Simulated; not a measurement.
**Geometry relaxation, with input and output: Ti₃O₇ (part 1 of 4)**

System: Ti₃O₇ (slab, 10 atoms in the cell).
Method: DFT PBEsol, scalar-relativistic, plane waves, PAW, spin-polarised.

The structure derives from an entry of the Crystallography Open Database. The input holds or restrains some coordinates. It belongs to a series of runs on one base structure; here: O put at a bridge Ti-O site. Figures and captions count atoms from 1; the log counts them from 0 in places.

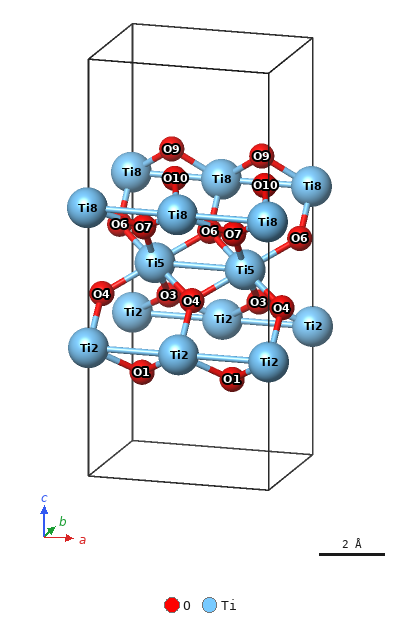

The structure as given in the input (ball-and-stick view of the 2 × 1 repeat of the cell, with the vacuum cut short, seen slightly off an axis; atoms are numbered from 1 in the order of the input). An atom can appear more than once, as a periodic image.

## The input
```yaml
crystal:
  lattice:
    - [2.9389940238, 0.0, 0.0]
    - [0.0, 4.5912476139, 0.0]
    - [0.0, 0.0, 25.3869879129]
  atoms:
    - { symbol: O, position: [0.5, 0.1955612559, 0.3348171917] }
    - { symbol: Ti, position: [0.0, 0.0, 0.3701845285] }
    - { symbol: O, position: [0.5, 0.8044387441, 0.4055518651] }
    - { symbol: O, position: [0.0, 0.3044387441, 0.4252424054] }
    - { symbol: Ti, position: [0.5, 0.4890094167, 0.460614693] }
    - { symbol: O, position: [0.0, 0.7080597007, 0.4949937893] }
    - { symbol: O, position: [0.5, 0.2315469054, 0.5176553067] }
    - { symbol: Ti, position: [0.0, -0.0248755052, 0.5489097548] }
    - { symbol: O, position: [0.5, 0.8687908026, 0.5877350453] }
    - { symbol: O, position: [0.75, 0.4219576487, 0.5727667473], spin: 2.0 }
basis:
  ecutwfc: 420
kpoints:
  mp_grid: { grid: [9, 6, 1] }
hamiltonian:
  xc: pbesol
scf:
  occupations: { method: gaussian, width: 0.05 }
output:
  forces: true
  eigenvalues: true
  populations: true
  write_density: true
  write_potential: true
  elf: true
  volumetric_format: npy
magnetization:
  spin_polarized: true
relax:
  adjacent_minimum: "off"
  f_tol: 0.03
  max_steps: 70
  constraints: [{ sites: [0, 1, 2, 3] }]
efield:
  axis: 3
  dipole_correction: true
  ramp_width: 0.04
```

Command:
```bash
dft run input.yaml --threads 2 --pin off --max-ram 5120MiB --backend cpu --events-out ev --progress --plain --runs-dir out
```

## Output
```
Engine: dft, x86_64-unknown-linux-gnu
Pseudopotentials: kind: paw
Pseudopotential: O, paw, valence charge 6, recommended cutoff 420 eV (normal), O.paw
Pseudopotential: Ti, paw, valence charge 12, recommended cutoff 420 eV (normal), Ti.paw
Functional definition: PBEsol
  exchange = pbesol_x
  correlation = pbesol_c
Crystal: 10 atoms, lattice volume = 342.563 Å³
Basis set: ecut = 420 eV, 6683 PW (Γ), exchange–correlation on 40×64×360 points (8 copies of the dense FFT grid, shifted against one another)
Bands: 50, of which v1, the nominal top of the filled ones, is band 39 counted from 1 (38 counted from 0)
Symmetry: 1 space group operations
k-points: 28 of 54 (time reversal used)
Non-local potential: O, projectors of the file, l = 0: 2, l = 1: 2, l = 2: 1
Non-local potential: Ti, projectors of the file, l = 0: 3, l = 1: 2, l = 2: 3, l = 3: 1
PAW form: soft (Blöchl's): semilocal exchange-correlation on the pseudo side does not see the compensation charge
PAW frozen core: O, regenerated for the run's functional, and the local potential with it (the file was generated under x = pbe(κ = 0.804, μ = 0.2195149727645171), c = pbe(β = 0.06672455060314922))
PAW frozen core: Ti, regenerated for the run's functional, and the local potential with it (the file was generated under x = pbe(κ = 0.804, μ = 0.2195149727645171), c = pbe(β = 0.06672455060314922))
PAW one-centre angular grid: O, 110 points (default); XC on 64 Gauss nodes
PAW one-centre angular grid: Ti, 590 points (default); XC on 64 Gauss nodes
Initial density: superposition of atomic densities (neutral atoms: chi_scale 0, normalization atom)
Starting moments: Σ|m| = 2 μB on 1 of 10 sites
Initial wavefunctions: pseudopotential atomic-orbital guess
Functional: x = pbesol(κ = 0.804, μ = 0.12345679012345678), c = pbesol(β = 0.046)
SCF iter   1: F=—  HF=-11365.272117 eV  |F-HF|=—  |Δ(HF+E_count)|=         —  Δρ=6.18e-2 (↑6.18e-2 ↓5.98e-2)  dr2=5.40e1  dr2_m=2.21e-1  M=2.000 μB ∫|m|=2.030 μB  β_m=1.00  ethr=3.10e-3  p=-0.000 e·Å  D=-7.14e-7 V/Å  ΔV_dip=0.00 eV  dr2_dipole=9.31e-3  V_vac-E_F(+/−)=8.84/8.84 eV  ⟨swp⟩=7.4  Hψ=12688  notcnv=0
Mixer restart at iter 1: flushing history
efield: sawtooth ramp at fractional position 0.9413 (placed from the atoms, in the widest stretch of the axis that holds none; the zero of the levels goes with the place), width 0.0400; the density the first Hamiltonian is built on has a dipole p = -0.000 e·Å; the dipole correction subtracts the counter field D = -7.14e-7 V/Å, which shifts the + side's vacuum level by +0.00 eV against the − side's; the planar-averaged density in the ramp window peaks in size at 2.1e-6 e/Å³
preconditioner: auto → LDOS  [metal: Δε(μ)=0.007 eV  Ē_g=12.438 eV  σ=0.050 eV  W_gap=0.08  n_scr=42 (ndim 8)  ℏωp=14.7 eV  f_vac=0.644  D(μ)=2.49/eV (n_scr^D=8)]
spin=Collinear: LDOS preconditioning applied to the charge; magnetization (m = ρ↑ − ρ↓) channel mixes plain (no charge-response kernel on spin).
SCF iter   2: F=—  HF=-11353.994863 eV  |F-HF|=—  |Δ(HF+E_count)|=    1.13e1  Δρ=2.82e-2 (↑2.82e-2 ↓2.79e-2)  dr2=1.19e1  dr2_m=4.46e-2  M=1.988 μB ∫|m|=2.080 μB  β_m=0.28  ethr=3.10e-3  p=-0.059 e·Å  D=-3.11e-2 V/Å  ΔV_dip=0.79 eV  dr2_dipole=1.97e-2  V_vac-E_F(+/−)=8.74/7.95 eV  ⟨swp⟩=4.0  Hψ=7770  notcnv=0  defer=215
density mixer auto → msr1: a metal under ldos (density of states about μ 0.77 of a free-electron gas's, 42 screened modes)
SCF iter   3: F=—  HF=-11352.948719 eV  |F-HF|=—  |Δ(HF+E_count)|=    1.05e0  Δρ=1.46e-2 (↑1.46e-2 ↓1.43e-2)  dr2=3.34e0  dr2_m=3.60e-2  M=1.998 μB ∫|m|=2.079 μB  β_m=0.28  ethr=3.10e-3  p=-0.151 e·Å  D=-7.96e-2 V/Å  ΔV_dip=2.02 eV  dr2_dipole=1.16e-1  V_vac-E_F(+/−)=8.32/6.30 eV  ⟨swp⟩=3.3  Hψ=5734  notcnv=0  defer=195
SCF iter   4: F=—  HF=-11352.490928 eV  |F-HF|=—  |Δ(HF+E_count)|=   4.58e-1  Δρ=8.65e-3 (↑8.65e-3 ↓7.71e-3)  dr2=8.27e-1  dr2_m=2.90e-2  M=1.956 μB ∫|m|=2.041 μB  β_m=0.37  ethr=3.10e-3  p=-0.081 e·Å  D=-4.27e-2 V/Å  ΔV_dip=1.08 eV  dr2_dipole=8.97e-3  V_vac-E_F(+/−)=7.97/6.88 eV  ⟨swp⟩=2.3  Hψ=3860  notcnv=0  defer=197
SCF iter   5: F=—  HF=-11352.431155 eV  |F-HF|=—  |Δ(HF+E_count)|=   5.98e-2  Δρ=6.33e-3 (↑6.33e-3 ↓5.19e-3)  dr2=2.96e-1  dr2_m=3.60e-2  M=1.822 μB ∫|m|=1.915 μB  β_m=0.35  ethr=1.06e-3  p=-0.082 e·Å  D=-4.34e-2 V/Å  ΔV_dip=1.10 eV  dr2_dipole=1.19e-2  V_vac-E_F(+/−)=7.59/6.48 eV  ⟨swp⟩=3.0  Hψ=4487  notcnv=0  defer=196
SCF iter   6: F=—  HF=-11352.679029 eV  |F-HF|=—  |Δ(HF+E_count)|=         —  Δρ=1.89e-2 (↑1.79e-2 ↓1.89e-2)  dr2=4.29e-1  dr2_m=8.20e-1  M=0.797 μB ∫|m|=0.982 μB  β_m=1.00  ethr=3.79e-4  p=-0.058 e·Å  D=-3.07e-2 V/Å  ΔV_dip=0.78 eV  dr2_dipole=1.17e-2  V_vac-E_F(+/−)=7.29/6.51 eV  ⟨swp⟩=3.2  Hψ=4385  notcnv=0  defer=189  κ⁻¹=4.8e-3(r=4)
SCF iter   7: F=—  HF=-11352.527116 eV  |F-HF|=—  |Δ(HF+E_count)|=   1.52e-1  Δρ=8.96e-3 (↑8.96e-3 ↓7.73e-3)  dr2=2.65e-1  dr2_m=1.54e-1  M=0.485 μB ∫|m|=0.644 μB  β_m=0.35  ethr=6.41e-5  p=-0.082 e·Å  D=-4.35e-2 V/Å  ΔV_dip=1.11 eV  dr2_dipole=4.49e-3  V_vac-E_F(+/−)=7.37/6.26 eV  ⟨swp⟩=3.8  Hψ=7026  notcnv=0  defer=183
SCF iter   8: F=—  HF=-11352.603965 eV  |F-HF|=—  |Δ(HF+E_count)|=   7.68e-2  Δρ=1.12e-2 (↑1.12e-2 ↓1.06e-2)  dr2=2.36e-1  dr2_m=3.07e-1  M=0.119 μB ∫|m|=0.394 μB  β_m=0.67  ethr=6.41e-5  p=-0.081 e·Å  D=-4.29e-2 V/Å  ΔV_dip=1.09 eV  dr2_dipole=1.70e-2  V_vac-E_F(+/−)=7.38/6.29 eV  ⟨swp⟩=2.0  Hψ=4895  notcnv=0  defer=189
SCF iter   9: F=—  HF=-11352.595803 eV  |F-HF|=—  |Δ(HF+E_count)|=         —  Δρ=1.06e-2 (↑1.05e-2 ↓1.06e-2)  dr2=2.29e-1  dr2_m=2.79e-1  M=0.190 μB ∫|m|=0.429 μB  β_m=0.67  ethr=6.41e-5  p=-0.087 e·Å  D=-4.57e-2 V/Å  ΔV_dip=1.16 eV  dr2_dipole=1.33e-2  V_vac-E_F(+/−)=7.45/6.29 eV  ⟨swp⟩=2.0  Hψ=4680  notcnv=0  defer=189
Mixer restart at iter 9: flushing history
SCF iter  10: F=—  HF=-11352.599872 eV  |F-HF|=—  |Δ(HF+E_count)|=   4.07e-3  Δρ=7.18e-3 (↑7.18e-3 ↓6.89e-3)  dr2=9.72e-2  dr2_m=1.33e-1  M=0.025 μB ∫|m|=0.393 μB  β_m=0.84  ethr=6.41e-5  p=-0.091 e·Å  D=-4.82e-2 V/Å  ΔV_dip=1.22 eV  dr2_dipole=7.98e-3  V_vac-E_F(+/−)=7.44/6.21 eV  ⟨swp⟩=3.0  Hψ=5285  notcnv=0  defer=187
SCF iter  11: F=—  HF=-11352.597949 eV  |F-HF|=—  |Δ(HF+E_count)|=   1.92e-3  Δρ=4.76e-3 (↑4.76e-3 ↓4.75e-3)  dr2=2.16e-1  dr2_m=1.64e-2  M=0.001 μB ∫|m|=0.461 μB  β_m=0.71  ethr=6.41e-5  p=-0.114 e·Å  D=-6.01e-2 V/Å  ΔV_dip=1.53 eV  dr2_dipole=5.78e-4  V_vac-E_F(+/−)=7.62/6.09 eV  ⟨swp⟩=3.3  Hψ=6753  notcnv=0  defer=210
SCF iter  12: F=—  HF=-11352.604306 eV  |F-HF|=—  |Δ(HF+E_count)|=   6.36e-3  Δρ=2.30e-3 (↑2.30e-3 ↓2.17e-3)  dr2=9.51e-3  dr2_m=1.10e-2  M=0.000 μB ∫|m|=0.517 μB  β_m=0.86  ethr=6.41e-5  p=-0.121 e·Å  D=-6.41e-2 V/Å  ΔV_dip=1.63 eV  dr2_dipole=8.67e-4  V_vac-E_F(+/−)=7.61/5.98 eV  ⟨swp⟩=2.9  Hψ=5678  notcnv=0  defer=210
SCF iter  13: F=—  HF=-11352.607947 eV  |F-HF|=—  |Δ(HF+E_count)|=   3.64e-3  Δρ=1.58e-3 (↑1.51e-3 ↓1.58e-3)  dr2=8.99e-3  dr2_m=5.71e-3  M=0.000 μB ∫|m|=0.545 μB  β_m=0.93  ethr=1.22e-5  p=-0.106 e·Å  D=-5.58e-2 V/Å  ΔV_dip=1.42 eV  dr2_dipole=5.37e-4  V_vac-E_F(+/−)=7.56/6.15 eV  ⟨swp⟩=2.1  Hψ=5004  notcnv=0  defer=241
SCF iter  14: F=—  HF=-11352.610839 eV  |F-HF|=—  |Δ(HF+E_count)|=   2.89e-3  Δρ=1.69e-3 (↑1.69e-3 ↓1.37e-3)  dr2=1.55e-2  dr2_m=4.65e-3  M=0.000 μB ∫|m|=0.582 μB  β_m=0.79  ethr=1.15e-5  p=-0.117 e·Å  D=-6.16e-2 V/Å  ΔV_dip=1.56 eV  dr2_dipole=9.51e-5  V_vac-E_F(+/−)=7.56/6.00 eV  ⟨swp⟩=2.2  Hψ=5100  notcnv=0  defer=247
SCF iter  15: F=—  HF=-11352.610143 eV  |F-HF|=—  |Δ(HF+E_count)|=   6.96e-4  Δρ=8.76e-4 (↑8.76e-4 ↓7.54e-4)  dr2=3.46e-3  dr2_m=1.21e-3  M=0.000 μB ∫|m|=0.617 μB  β_m=0.77  ethr=1.15e-5  p=-0.108 e·Å  D=-5.71e-2 V/Å  ΔV_dip=1.45 eV  dr2_dipole=3.10e-5  V_vac-E_F(+/−)=7.55/6.10 eV  ⟨swp⟩=2.4  Hψ=4845  notcnv=0  defer=240
SCF iter  16: F=—  HF=-11352.610502 eV  |F-HF|=—  |Δ(HF+E_count)|=   3.59e-4  Δρ=5.60e-4 (↑5.60e-4 ↓5.60e-4)  dr2=2.27e-3  dr2_m=4.98e-4  M=0.000 μB ∫|m|=0.622 μB  β_m=0.69  ethr=4.43e-6  p=-0.112 e·Å  D=-5.94e-2 V/Å  ΔV_dip=1.51 eV  dr2_dipole=2.26e-5  V_vac-E_F(+/−)=7.55/6.05 eV  ⟨swp⟩=2.2  Hψ=4755  notcnv=0  defer=223
SCF iter  17: F=—  HF=-11352.610681 eV  |F-HF|=—  |Δ(HF+E_count)|=   1.80e-4  Δρ=3.76e-4 (↑3.76e-4 ↓3.74e-4)  dr2=2.52e-4  dr2_m=3.75e-4  M=0.000 μB ∫|m|=0.616 μB  β_m=0.78  ethr=2.91e-6  p=-0.111 e·Å  D=-5.88e-2 V/Å  ΔV_dip=1.49 eV  dr2_dipole=2.21e-6  V_vac-E_F(+/−)=7.56/6.07 eV  ⟨swp⟩=2.0  Hψ=4065  notcnv=0  defer=216
SCF iter  18: F=—  HF=-11352.610759 eV  |F-HF|=—  |Δ(HF+E_count)|=   7.82e-5  Δρ=2.46e-4 (↑2.46e-4 ↓2.46e-4)  dr2=1.98e-4  dr2_m=1.44e-4  M=0.000 μB ∫|m|=0.611 μB  β_m=0.75  ethr=3.23e-7  p=-0.111 e·Å  D=-5.87e-2 V/Å  ΔV_dip=1.49 eV  dr2_dipole=3.88e-10  V_vac-E_F(+/−)=7.56/6.07 eV  ⟨swp⟩=3.0  Hψ=5378  notcnv=0  defer=219
SCF iter  19: F=—  HF=-11352.610841 eV  |F-HF|=—  |Δ(HF+E_count)|=   8.19e-5  Δρ=1.95e-4 (↑1.95e-4 ↓1.89e-4)  dr2=3.65e-4  dr2_m=2.86e-5  M=0.000 μB ∫|m|=0.617 μB  β_m=0.59  ethr=2.53e-7  p=-0.111 e·Å  D=-5.88e-2 V/Å  ΔV_dip=1.49 eV  dr2_dipole=2.93e-6  V_vac-E_F(+/−)=7.55/6.06 eV  ⟨swp⟩=3.0  Hψ=5404  notcnv=0  defer=220
SCF iter  20: F=—  HF=-11352.610842 eV  |F-HF|=—  |Δ(HF+E_count)|=   1.06e-6  Δρ=5.13e-5 (↑5.13e-5 ↓4.30e-5)  dr2=1.17e-5  dr2_m=4.10e-6  M=0.000 μB ∫|m|=0.615 μB  β_m=0.59  ethr=2.53e-7  p=-0.111 e·Å  D=-5.85e-2 V/Å  ΔV_dip=1.49 eV  dr2_dipole=8.31e-7  V_vac-E_F(+/−)=7.56/6.07 eV  ⟨swp⟩=2.0  Hψ=4326  notcnv=0  defer=221
SCF iter  21: F=—  HF=-11352.610846 eV  |F-HF|=—  |Δ(HF+E_count)|=   3.44e-6  Δρ=1.83e-5 (↑1.83e-5 ↓1.56e-5)  dr2=1.60e-6  dr2_m=5.25e-7  M=0.000 μB ∫|m|=0.614 μB  β_m=0.65  ethr=1.51e-8  p=-0.111 e·Å  D=-5.87e-2 V/Å  ΔV_dip=1.49 eV  dr2_dipole=1.28e-8  V_vac-E_F(+/−)=7.56/6.07 eV  ⟨swp⟩=2.5  Hψ=4419  notcnv=0  defer=220
SCF iter  22: F=-11352.610850 eV  HF=-11352.610850 eV  |F-HF|=2.86e-7  |Δ(HF+E_count)|=   3.78e-6  Δρ=9.85e-6 (↑9.85e-6 ↓8.96e-6)  dr2=8.71e-7  dr2_m=8.86e-8  M=0.000 μB ∫|m|=0.614 μB  ethr=2.05e-9  p=-0.111 e·Å  D=-5.86e-2 V/Å  ΔV_dip=1.49 eV  dr2_dipole=1.83e-8  V_vac-E_F(+/−)=7.56/6.07 eV  ⟨swp⟩=19.3  Hψ=26734  notcnv=0
SCF 1 converged in 22 iterations: F = -11352.610850 eV  dr2 = 8.71e-7
  greatest PAW one-centre occupation: 0.999 electrons in one spin orbital (limit 2), on the Ti atom at site 4 (counted from 0), in its partial waves of l = 0
relax step   1: F+E_penalty+E_count = -11352.61084998 eV  Δ(F+E_penalty+E_count) = +0.000e0 eV  max|allowed force component| = 3.666e0 eV/Å  Δτ_max = 0.0000 Å  (22 SCF iters, dr2 threshold 2.25e-5 eV, accepted)
Initial density: handed on by an earlier stage of this run
Starting moments: Σ|m| = 2 μB on 1 of 10 sites; this step starts from the density that it was given
Initial wavefunctions: those handed on with the density
iter 1 solved again at ethr=8.09e-4 eV; its pass at ethr=3.10e-3 eV (dr2=6.31e-1 eV) is discarded
```

The PBEsol relaxation behind this (10 atoms in its input) took 5.8 min on 2 threads of AMD EPYC 9R45 (Zen 5), with a peak memory of 1.1 GiB. The host was shared with other jobs. The program was a development build.
